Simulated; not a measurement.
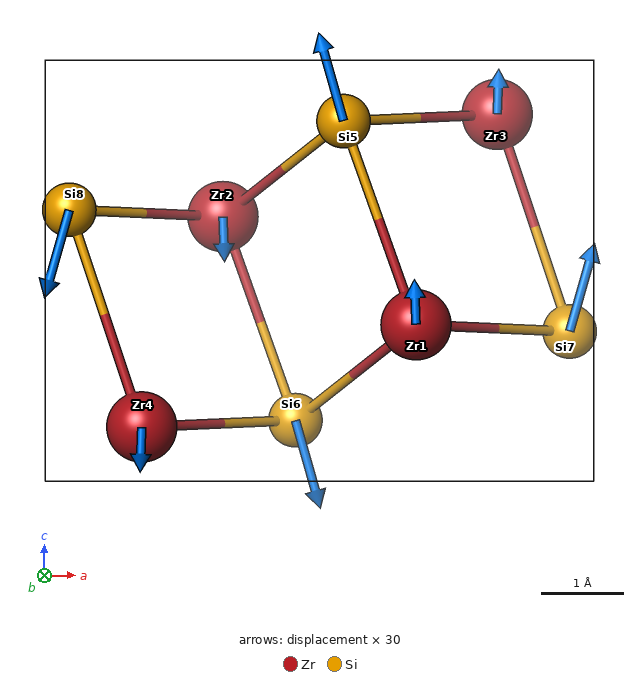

A relaxation of crystalline ZrSi (a generated structure, set up in Pnma) (coarse preliminary run). The starting structure is drawn; blue arrows show the displacements (the part carried along by the change of the cell is left out), 30 times their true length.

Style: ball-and-stick. Shown: the cell of the calculation, along the b axis.

Case: Ti → Zr on all its sites, cell and atoms relaxed.

These are results of an electronic-structure code, DFT r2SCAN, scalar-relativistic, plane waves, PAW, not measurements.

Input
```yaml
crystal:
  lattice:
    - [6.7435834889, 0.0, 0.0]
    - [0.0, 3.7707587673, 0.0]
    - [0.0, 0.0, 5.1738070773]
  atoms:
    - { symbol: Zr, position: [0.67599295, 0.25, 0.3713850054] }
    - { symbol: Zr, position: [0.32400705, 0.75, 0.6286149946] }
    - { symbol: Zr, position: [0.82400705, 0.75, 0.8713850054] }
    - { symbol: Zr, position: [0.17599295, 0.25, 0.1286149946] }
    - { symbol: Si, position: [0.5438874468, 0.25, 0.8553463] }
    - { symbol: Si, position: [0.4561125532, 0.75, 0.1446537] }
    - { symbol: Si, position: [0.9561125532, 0.75, 0.3553463] }
    - { symbol: Si, position: [0.0438874468, 0.25, 0.6446537] }
basis:
  ecutwfc: 500
kpoints:
  mp_grid: { grid: [4, 6, 4] }
hamiltonian:
  xc: r2scan
scf:
  occupations: { method: gaussian, width: 0.1 }
output:
  forces: true
  stress: true
  eigenvalues: true
relax:
  adjacent_minimum: "off"
  f_tol: 0.05
  max_steps: 60
  cell: { stress_tol: 0.5 }
```

Launched with:
```bash
dft run input.yaml --threads 2 --pin off --max-ram 5120MiB --backend cpu --events-out ev --progress --plain --runs-dir out
```

Question: Which element moves most?

Answer: Silicon: up to 0.038 Å, against 0.019 Å for zirconium.

Question: Describe the change and its energy.

Answer: The largest moves relative to the cell, 0.038 Å, are those of Si5, Si6, Si7 and Si8. Si7 goes roughly along [1 0 3]. By element the largest moves are Si 0.038 Å, Zr 0.019 Å. The drawn cell changes as follows: a 6.744 → 7.007 Å (+3.9 %), b 3.771 → 3.796 Å (+0.7 %), c 5.174 → 5.311 Å (+2.7 %); the volume changes by +7.4 %. Some distances before and after: Zr1–Si5 2.658 → 2.752 Å, Zr1–Si6 2.670 → 2.744 Å, Zr1–Zr3 3.353 → 3.425 Å, Zr1–Zr2 3.311 → 3.382 Å. The space group stays Pnma (No. 62). After 3 accepted moves (4 points after the start) the energy has fallen by 55.2 meV per atom. The largest force component goes from 0.57 to 0.016 eV/Å. The pressure goes from 12.48 to 0.05 GPa. At 1 point the geometry stayed and the basis and grid were re-selected for the new cell (energy shift of 0.5 meV per atom at most each time).

The r2SCAN cell relaxation behind this (8 atoms in its input) needed 37 s on 2 threads of virtual AMD Turin (Zen 5), with a peak memory of 0.86 GiB. The host was shared, so the time is rough. The program was a development build.
